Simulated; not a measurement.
## Run report: LiFePO4, field-gradient calculation (part 2 of 2)

LiFePO4 (28 atoms in the cell); DFT, PBE, plane waves, PAW, spin-polarised; cutoff 420 eV, 3×4×5 k-mesh, Fermi–Dirac smearing of 0.02 eV, collinear spins. The structure derives from an entry of the Crystallography Open Database. Some settings of this run were made unusual or wrong on purpose.

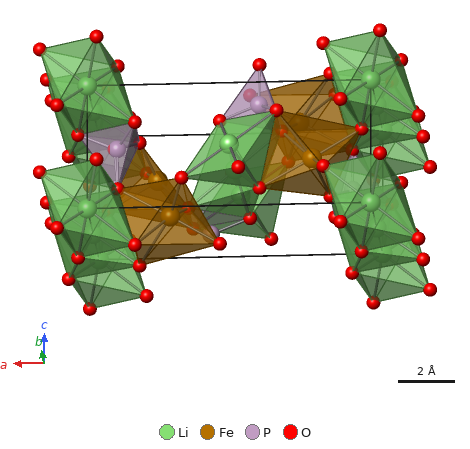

The structure as given in the input (polyhedral view of the cell of the calculation, seen at an oblique angle; polyhedra are completed across the faces of the cell).

## Output, continued
```
--- PAW observables at the nuclei: V_zz in 10²¹ V/m², potentials from the cell's mean, atoms counted from 1 ---
  atom   1  Li V_zz =    +0.087061   η = 0.7527   by run symmetry: allowed   C_q = -0.0844 MHz
            electrostatic potential = -170.113986 V   contact ρ = 94.405480 e/Å³   contact ρ_s (e/Å³): all electrons +0.002532, valence +0.002579
  atom   2  Li V_zz =    -0.099625   η = 0.5347   by run symmetry: allowed   C_q = +0.0966 MHz
            electrostatic potential = -169.877353 V   contact ρ = 94.405409 e/Å³   contact ρ_s (e/Å³): all electrons +0.002745, valence +0.002840
  atom   3  Li V_zz =    -0.099625   η = 0.5347   by run symmetry: allowed   C_q = +0.0966 MHz
            electrostatic potential = -169.877353 V   contact ρ = 94.405409 e/Å³   contact ρ_s (e/Å³): all electrons +0.002745, valence +0.002840
  atom   4  Li V_zz =    +0.087061   η = 0.7527   by run symmetry: allowed   C_q = -0.0844 MHz
            electrostatic potential = -170.113986 V   contact ρ = 94.405480 e/Å³   contact ρ_s (e/Å³): all electrons +0.002532, valence +0.002579
  atom   5  Fe V_zz =   +14.460866   η = 0.5126   by run symmetry: allowed   C_q = +55.9459 MHz
            electrostatic potential = -3202.516611 V   contact ρ = 100552.854464 e/Å³   contact ρ_s (e/Å³): all electrons -3.818216, valence +4.749311
  atom   6  Fe V_zz =   +14.282367   η = 0.6018   by run symmetry: allowed   C_q = +55.2554 MHz
            electrostatic potential = -3202.502272 V   contact ρ = 100553.432110 e/Å³   contact ρ_s (e/Å³): all electrons -3.772242, valence +4.831082
  atom   7  Fe V_zz =   +13.920091   η = 0.2148   by run symmetry: allowed   C_q = +53.8538 MHz
            electrostatic potential = -3202.359010 V   contact ρ = 100553.906080 e/Å³   contact ρ_s (e/Å³): all electrons -3.517733, valence +4.857144
  atom   8  Fe V_zz =   +13.940968   η = 0.4327   by run symmetry: allowed   C_q = +53.9346 MHz
            electrostatic potential = -3202.516234 V   contact ρ = 100552.632177 e/Å³   contact ρ_s (e/Å³): all electrons -3.830431, valence +4.722686
  atom   9  P  V_zz =    -1.504956   η = 0.5771   by run symmetry: allowed
            electrostatic potential = -1490.623451 V   contact ρ = 16008.196693 e/Å³   contact ρ_s (e/Å³): all electrons +0.193068, valence +0.184595
  atom  10  P  V_zz =    -1.551927   η = 0.5733   by run symmetry: allowed
            electrostatic potential = -1490.617721 V   contact ρ = 16008.215629 e/Å³   contact ρ_s (e/Å³): all electrons +0.177913, valence +0.169813
  atom  11  P  V_zz =    -9.290385   η = 0.1474   by run symmetry: allowed
            electrostatic potential = -1492.430702 V   contact ρ = 16016.104010 e/Å³   contact ρ_s (e/Å³): all electrons +1.182218, valence +1.136960
  atom  12  P  V_zz = +17278.342454   η = 0.0002   by run symmetry: allowed
            electrostatic potential = -874.342506 V   contact ρ = 16019.274312 e/Å³   contact ρ_s (e/Å³): all electrons +0.097999, valence +0.079859
  atom  13  O  V_zz =    +8.046228   η = 0.3120   by run symmetry: allowed   C_q = -4.9768 MHz
            electrostatic potential = -621.904157 V   contact ρ = 2156.326841 e/Å³   contact ρ_s (e/Å³): all electrons +0.456250, valence +0.500468
  atom  14  O  V_zz =    +8.095145   η = 0.3081   by run symmetry: allowed   C_q = -5.0070 MHz
            electrostatic potential = -621.922946 V   contact ρ = 2156.304803 e/Å³   contact ρ_s (e/Å³): all electrons +0.442298, valence +0.486191
  atom  15  O  V_zz = +14399.685339   η = 0.0003   by run symmetry: allowed   C_q = -8906.5171 MHz
            electrostatic potential = -20.969053 V   contact ρ = 2048.202919 e/Å³   contact ρ_s (e/Å³): all electrons -0.009703, valence +0.006039
  atom  16  O  V_zz =    +4.580368   η = 0.5007   by run symmetry: allowed   C_q = -2.8331 MHz
            electrostatic potential = -622.671845 V   contact ρ = 2157.712931 e/Å³   contact ρ_s (e/Å³): all electrons +0.423262, valence +0.482573
  atom  17  O  V_zz =    +6.290479   η = 0.4670   by run symmetry: allowed   C_q = -3.8908 MHz
            electrostatic potential = -622.219571 V   contact ρ = 2156.584511 e/Å³   contact ρ_s (e/Å³): all electrons +0.675687, valence +0.753241
  atom  18  O  V_zz =    +4.076155   η = 0.4615   by run symmetry: allowed   C_q = -2.5212 MHz
            electrostatic potential = -623.329560 V   contact ρ = 2158.141708 e/Å³   contact ρ_s (e/Å³): all electrons +0.458689, valence +0.536724
  atom  19  O  V_zz =    +7.880952   η = 0.2595   by run symmetry: allowed   C_q = -4.8745 MHz
            electrostatic potential = -621.900248 V   contact ρ = 2156.166651 e/Å³   contact ρ_s (e/Å³): all electrons +0.584152, valence +0.650984
  atom  20  O  V_zz =    +7.907181   η = 0.2091   by run symmetry: allowed   C_q = -4.8908 MHz
            electrostatic potential = -621.904487 V   contact ρ = 2156.135907 e/Å³   contact ρ_s (e/Å³): all electrons +0.576768, valence +0.639934
  atom  21  O  V_zz =    +7.713928   η = 0.5258   by run symmetry: allowed   C_q = -4.7712 MHz
            electrostatic potential = -621.662316 V   contact ρ = 2156.254964 e/Å³   contact ρ_s (e/Å³): all electrons +0.985380, valence +1.099888
  atom  22  O  V_zz =    +7.706668   η = 0.5011   by run symmetry: allowed   C_q = -4.7667 MHz
            electrostatic potential = -621.652196 V   contact ρ = 2156.247273 e/Å³   contact ρ_s (e/Å³): all electrons +0.991312, valence +1.106424
  atom  23  O  V_zz =    +5.992848   η = 0.7986   by run symmetry: allowed   C_q = -3.7067 MHz
            electrostatic potential = -621.902859 V   contact ρ = 2156.730216 e/Å³   contact ρ_s (e/Å³): all electrons +1.029852, valence +1.144523
  atom  24  O  V_zz =    +5.124565   η = 0.7300   by run symmetry: allowed   C_q = -3.1697 MHz
            electrostatic potential = -621.880993 V   contact ρ = 2157.217860 e/Å³   contact ρ_s (e/Å³): all electrons +0.821147, valence +0.940821
  atom  25  O  V_zz =    +5.124565   η = 0.7300   by run symmetry: allowed   C_q = -3.1697 MHz
            electrostatic potential = -621.880993 V   contact ρ = 2157.217860 e/Å³   contact ρ_s (e/Å³): all electrons +0.821147, valence +0.940821
  atom  26  O  V_zz =    +5.992848   η = 0.7986   by run symmetry: allowed   C_q = -3.7067 MHz
            electrostatic potential = -621.902859 V   contact ρ = 2156.730216 e/Å³   contact ρ_s (e/Å³): all electrons +1.029852, valence +1.144523
  atom  27  O  V_zz =    +7.706668   η = 0.5011   by run symmetry: allowed   C_q = -4.7667 MHz
            electrostatic potential = -621.652196 V   contact ρ = 2156.247273 e/Å³   contact ρ_s (e/Å³): all electrons +0.991312, valence +1.106424
  atom  28  O  V_zz =    +7.713928   η = 0.5258   by run symmetry: allowed   C_q = -4.7712 MHz
            electrostatic potential = -621.662316 V   contact ρ = 2156.254964 e/Å³   contact ρ_s (e/Å³): all electrons +0.985380, valence +1.099888
--- Band table (eV; the first three rows and the last of 48) ---
  k-point 0 ↑: bands = ["-80.8741", "-80.8314", "-80.7976", "-80.7942", "-47.8118", "-47.7414", "-47.7311", "-47.7111", "-46.7151", "-46.6495", "-46.6173", "-46.6008", "-46.3822", "-46.2317", "-46.2041", "-46.1856", "-37.2215", "-37.2123", "-36.9978", "-36.9880", "-21.7093", "-20.9714", "-20.6588", "-16.2097", "-14.7139", "-14.5721", "-13.8273", "-12.0639", "-12.0621", "-11.9889", "-11.9113", "-11.8977", "-11.8936", "-11.7282", "-11.6445", "-10.7300", "-9.9486", "-8.4749", "-3.2937", "-1.8973", "-1.5431", "-1.3806", "-0.4210", "-0.1583", "0.3781", "0.4029", "0.7449", "0.7854", "0.8308", "1.0400", "1.1172", "1.4114", "1.9949", "2.0046", "2.1356", "2.3439", "2.4316", "2.4693", "2.6959", "2.7032", "2.8099", "2.8764", "3.0359", "3.0521", "3.2123", "3.2756", "3.3769", "3.4156", "3.5461", "3.7127", "3.7442", "3.7562", "3.8157", "4.0834", "4.1327", "4.2106", "4.3384", "4.3616", "4.6964", "4.8529", "4.8944", "5.0613", "5.3234", "5.5358", "5.6363", "5.7153", "5.7854", "5.7930", "5.8094", "5.8993", "5.9795", "6.1777", "6.4922", "6.5901", "6.6080", "6.6838", "6.7724", "6.8975", "6.9838", "7.1779", "7.4039", "7.4188", "7.4673", "7.4951", "10.9832", "11.8326", "13.1789", "13.4403", "13.5295", "13.8170", "13.9896", "14.4575", "14.7096", "14.8416", "15.1603", "15.3379", "15.3717", "15.6840", "15.9152", "16.2372", "16.7047", "16.7264", "16.8340", "16.9357", "17.2250", "17.3772", "17.4610", "17.5944", "17.8292", "17.9408", "17.9993", "18.2219"]
  k-point 1 ↑: bands = ["-80.8741", "-80.8314", "-80.7976", "-80.7942", "-47.8118", "-47.7414", "-47.7311", "-47.7111", "-46.7151", "-46.6495", "-46.6172", "-46.6008", "-46.3822", "-46.2317", "-46.2042", "-46.1856", "-37.2215", "-37.2123", "-36.9978", "-36.9880", "-21.7102", "-20.9730", "-20.6570", "-16.1828", "-14.6686", "-14.5504", "-13.8245", "-12.0704", "-12.0479", "-12.0423", "-11.9435", "-11.9244", "-11.9112", "-11.7248", "-11.6495", "-10.7326", "-9.9856", "-8.4907", "-3.2464", "-1.8924", "-1.5589", "-1.4049", "-0.1915", "0.1429", "0.3446", "0.4666", "0.6432", "0.7496", "0.7909", "1.0426", "1.0880", "1.3401", "1.9149", "1.9719", "2.1070", "2.2285", "2.3298", "2.3538", "2.5512", "2.6927", "2.7209", "2.8122", "2.9497", "2.9702", "3.1405", "3.2862", "3.3245", "3.4578", "3.5681", "3.5870", "3.8363", "3.8869", "4.0282", "4.0823", "4.1044", "4.2991", "4.4407", "4.5381", "4.7397", "4.9052", "4.9801", "5.0191", "5.2874", "5.4858", "5.6161", "5.6944", "5.7680", "5.8061", "5.8729", "5.8925", "5.8953", "6.2063", "6.5851", "6.6419", "6.6627", "6.7695", "6.8090", "6.8966", "6.9949", "7.3483", "7.3554", "7.4182", "7.4389", "7.5237", "11.2540", "12.0872", "13.0272", "13.4268", "13.6747", "13.7734", "14.0571", "14.2218", "14.5887", "14.8471", "14.9416", "15.2651", "15.3061", "15.5447", "15.9253", "16.0898", "16.4334", "16.7788", "16.9662", "17.0222", "17.2281", "17.2508", "17.5696", "17.5949", "17.9390", "18.0338", "18.1430", "18.3468"]
  k-point 2 ↑: bands = ["-80.8741", "-80.8315", "-80.7976", "-80.7942", "-47.8117", "-47.7413", "-47.7312", "-47.7111", "-46.7151", "-46.6495", "-46.6172", "-46.6008", "-46.3822", "-46.2318", "-46.2042", "-46.1856", "-37.2215", "-37.2123", "-36.9978", "-36.9880", "-21.7135", "-20.9789", "-20.6556", "-16.1386", "-14.5766", "-14.5281", "-13.8197", "-12.1477", "-12.1301", "-12.0075", "-11.9631", "-11.9602", "-11.9338", "-11.7194", "-11.6575", "-10.7369", "-10.0470", "-8.5151", "-3.1653", "-1.8193", "-1.6644", "-1.4625", "0.3085", "0.3264", "0.4533", "0.4594", "0.6722", "0.7846", "0.9461", "1.0292", "1.0916", "1.3035", "1.6565", "1.8805", "1.9980", "2.1027", "2.1422", "2.2984", "2.3336", "2.4644", "2.4822", "2.7493", "2.7538", "2.9522", "2.9810", "3.1502", "3.2345", "3.4288", "3.5414", "3.5797", "3.8499", "3.9137", "4.1929", "4.2289", "4.4091", "4.4337", "4.6390", "4.7439", "4.7460", "4.9514", "4.9940", "5.1415", "5.2479", "5.5077", "5.6267", "5.6391", "5.7210", "5.7764", "5.8626", "5.8706", "5.9325", "6.2694", "6.6620", "6.7820", "6.8350", "6.8411", "6.8757", "6.9109", "7.0681", "7.1582", "7.1920", "7.3233", "7.4694", "8.0255", "11.6874", "12.6160", "12.8238", "13.3000", "13.5787", "13.8779", "13.9065", "14.2015", "14.5045", "14.6563", "14.7663", "15.0928", "15.2785", "15.4167", "15.6882", "16.1187", "16.4629", "16.6888", "16.9388", "16.9577", "17.1521", "17.4598", "17.5805", "17.7935", "17.9680", "18.0658", "18.1789", "18.2454"]
  k-point 23 ↓: bands = ["-76.7864", "-76.6404", "-76.6283", "-76.6229", "-43.2108", "-43.0747", "-43.0641", "-43.0599", "-42.8516", "-42.7692", "-42.7579", "-42.7389", "-42.7353", "-42.5656", "-42.5433", "-42.5382", "-37.2169", "-37.2166", "-36.9923", "-36.9922", "-21.6788", "-20.9413", "-20.6337", "-16.0818", "-14.5044", "-14.4927", "-13.7007", "-11.9782", "-11.9665", "-11.9002", "-11.8889", "-11.8116", "-11.8051", "-11.5673", "-11.5200", "-10.6236", "-9.8616", "-8.3956", "-3.0133", "-1.4899", "-1.4718", "-1.1458", "0.2731", "0.2823", "0.5403", "0.5812", "0.8326", "0.9494", "1.1425", "1.2497", "1.3719", "1.6548", "2.0702", "2.1210", "2.3693", "2.4042", "2.5049", "2.6282", "2.7868", "2.8279", "3.1668", "3.2719", "3.3190", "3.3711", "3.4075", "3.5694", "3.6083", "3.7106", "3.9606", "4.0260", "4.1699", "4.3121", "4.4578", "4.4620", "4.5904", "4.6839", "4.7291", "4.8141", "4.9801", "5.0355", "5.1244", "5.2087", "5.4507", "7.2632", "8.6708", "8.7728", "8.8045", "8.8483", "9.1112", "9.1376", "9.2729", "9.2831", "9.4943", "9.5485", "9.6088", "9.6094", "9.9399", "10.0565", "10.0806", "10.1030", "10.3735", "10.9413", "10.9510", "10.9673", "12.4936", "12.9874", "13.2945", "13.4250", "13.8758", "14.1553", "14.8065", "14.9409", "15.2141", "15.4407", "15.6159", "15.8026", "15.9740", "16.2069", "16.2211", "16.3737", "16.6369", "16.8135", "16.8501", "17.0636", "17.2926", "17.5243", "17.6013", "17.7560", "18.1029", "18.2103", "18.3541", "18.5557"]
--- Löwdin populations: 28 sites ---
  site symbol       q [e]    m [muB]
     0     Li      2.2695    -0.0004
     1     Li      2.3301     0.0002
     2     Li      2.3301     0.0002
     3     Li      2.2695    -0.0004
     4     Fe     14.7440     3.6221
     5     Fe     14.7369     3.6337
     6     Fe     14.8219     3.5800
     7     Fe     14.7462     3.6129
     8      P      2.8978     0.0146
     9      P      2.8885     0.0143
    10      P      3.6485     0.0572
    11      P      2.0298     0.0075
    12      O      6.8850     0.0461
    13      O      6.8918     0.0457
    14      O      6.1168     0.0024
    15      O      6.9841     0.0548
    16      O      6.9021     0.0772
    17      O      7.0661     0.0754
    18      O      6.9119     0.0718
    19      O      6.9117     0.0653
    20      O      6.8834     0.1202
    21      O      6.8853     0.1204
    22      O      6.8776     0.1221
    23      O      6.9302     0.1174
    24      O      6.9302     0.1174
    25      O      6.8776     0.1221
    26      O      6.8853     0.1204
    27      O      6.8834     0.1202
  spilling = 0.012836 (of n_electrons = 192.000000)
```

## File populations.tsv
```
# site	symbol	l	j	q_up	q_dn
# orbitals = lowdin
# n_electrons = 192.000000
# spilling = 0.012836
0	Li	0_1S	-	0.987921	0.987748
0	Li	0_2S	-	0.146628	0.147210
1	Li	0_1S	-	0.989274	0.989096
1	Li	0_2S	-	0.175849	0.175852
2	Li	0_1S	-	0.989274	0.989096
2	Li	0_2S	-	0.175849	0.175852
3	Li	0_1S	-	0.987921	0.987748
3	Li	0_2S	-	0.146628	0.147210
4	Fe	0_3S	-	0.995753	0.996071
4	Fe	0_4S	-	0.210216	0.189664
4	Fe	1_3P	-	2.998673	2.998202
4	Fe	2_3D	-	4.978373	1.377017
5	Fe	0_3S	-	0.995701	0.996027
5	Fe	0_4S	-	0.212477	0.191583
5	Fe	1_3P	-	2.998713	2.998250
5	Fe	2_3D	-	4.978402	1.365746
6	Fe	0_3S	-	0.996007	0.996305
6	Fe	0_4S	-	0.235518	0.209158
6	Fe	1_3P	-	2.998759	2.998237
6	Fe	2_3D	-	4.970701	1.417255
7	Fe	0_3S	-	0.995634	0.995962
7	Fe	0_4S	-	0.207268	0.187193
7	Fe	1_3P	-	2.998668	2.998194
7	Fe	2_3D	-	4.977966	1.385284
8	P	0_3S	-	0.395474	0.394160
8	P	1_3P	-	1.060719	1.047420
9	P	0_3S	-	0.395053	0.393869
9	P	1_3P	-	1.056340	1.043224
10	P	0_3S	-	0.606242	0.581179
10	P	1_3P	-	1.246654	1.214473
11	P	0_3S	-	0.361229	0.360941
11	P	1_3P	-	0.657447	0.650232
12	O	0_2S	-	0.865482	0.857930
12	O	1_2P	-	2.600072	2.561520
13	O	0_2S	-	0.866128	0.858760
13	O	1_2P	-	2.602612	2.564311
14	O	0_2S	-	0.191131	0.191336
14	O	1_2P	-	2.868491	2.865851
15	O	0_2S	-	0.885708	0.879571
15	O	1_2P	-	2.633714	2.585094
16	O	0_2S	-	0.870129	0.858741
16	O	1_2P	-	2.619533	2.553707
17	O	0_2S	-	0.900722	0.892357
17	O	1_2P	-	2.670026	2.602949
18	O	0_2S	-	0.870112	0.858665
18	O	1_2P	-	2.621712	2.561395
19	O	0_2S	-	0.869355	0.858929
19	O	1_2P	-	2.619166	2.564296
20	O	0_2S	-	0.876047	0.857730
20	O	1_2P	-	2.625782	2.523877
21	O	0_2S	-	0.876358	0.858002
21	O	1_2P	-	2.626487	2.524477
22	O	0_2S	-	0.876694	0.858096
22	O	1_2P	-	2.623152	2.519699
23	O	0_2S	-	0.886230	0.871312
23	O	1_2P	-	2.637574	2.535113
24	O	0_2S	-	0.886230	0.871312
24	O	1_2P	-	2.637574	2.535113
25	O	0_2S	-	0.876694	0.858096
25	O	1_2P	-	2.623152	2.519699
26	O	0_2S	-	0.876358	0.858002
26	O	1_2P	-	2.626487	2.524477
27	O	0_2S	-	0.876047	0.857730
27	O	1_2P	-	2.625782	2.523877
```

## Outcome

```csv
quantity,value
outcome,converged
space group (tolerance 0.01 Å),Pm (6)
electrons treated,192
free energy,−27169.4613 eV
Fermi energy,8.977 eV
net moment of the cell,16.00 μB
integrated absolute moment,16.08 μB
pressure,809.13 GPa
field gradient V_zz (10²¹ V/m²),"Li 0.0871, Li −0.0996, Li −0.0996, Li 0.0871, Fe 14.46, Fe 14.28, Fe 13.92, Fe 13.94 (the first 8 of 28 sites)"
largest force (length of the vector),43067.782 eV/Å
wall time,3.6 min (CPU time 14 min)
peak memory,2 GiB
```

This input holds a deliberate fault: atoms that overlap (`crystal.atoms[14].position`). Two atoms sit almost on top of each other. The program still converged; that alone doesn't make its numbers results for the intended system. The electronic state found may not be the lowest one. The program warns: another magnetic order may lie lower.
